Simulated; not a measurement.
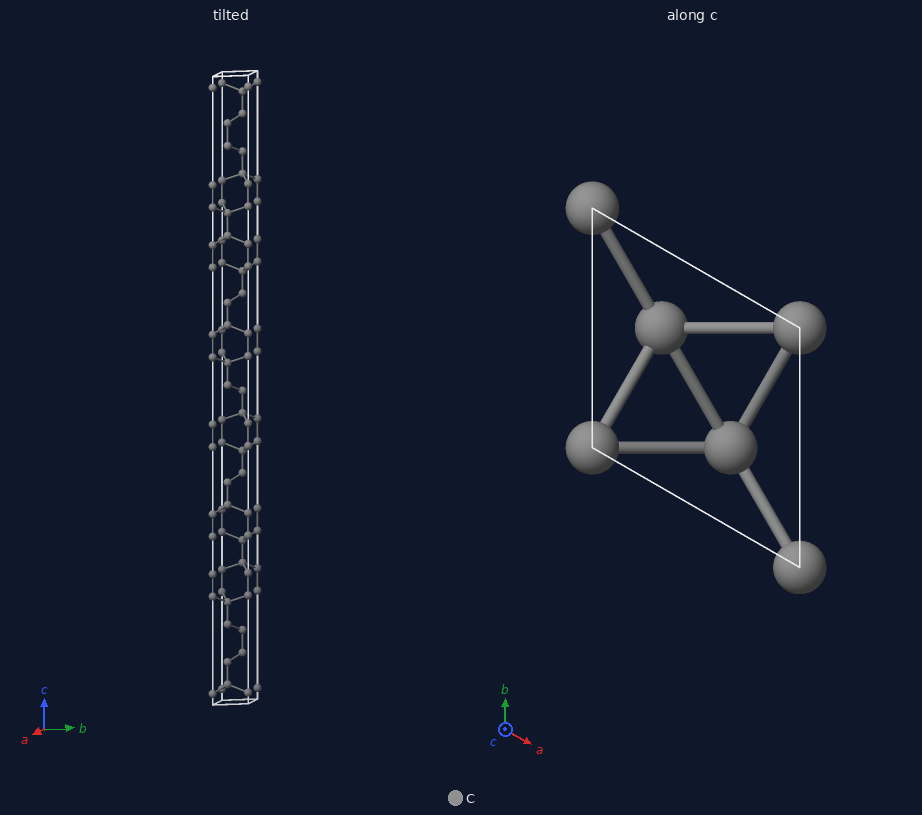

Ball-and-stick drawing of the structure, looking slightly off an axis and along the c axis. Thin lines show the conventional unit cell, with boundary atoms drawn in all their periodic places. Cell: a = 2.521 Å, b = 2.521 Å, c = 43.473 Å, α = 90.00°, β = 90.00°, γ = 120.00°.

Give a description of the structure.

The element is carbon. The atoms follow space group R-3m (No. 166); the Bravais lattice is rhombohedral (trigonal R). The cell holds 42 atoms. Around each C lie four C in a tetrahedral arrangement at about 1.5 Å. The bonds build a three-dimensional framework.

Starting structure: an entry, possibly a prediction, of the Crystallography Open Database. Earlier steps of the study may have refined or changed the cell and positions. It went into a calculation with the program.

Cost: the run behind this (14 atoms in its input) took 13 min of wall time on 4 threads of Intel Xeon at 2.5 GHz (Skylake/Cascade Lake), with a peak memory of 6.3 GiB. The host was shared with other jobs. The program was a development build.
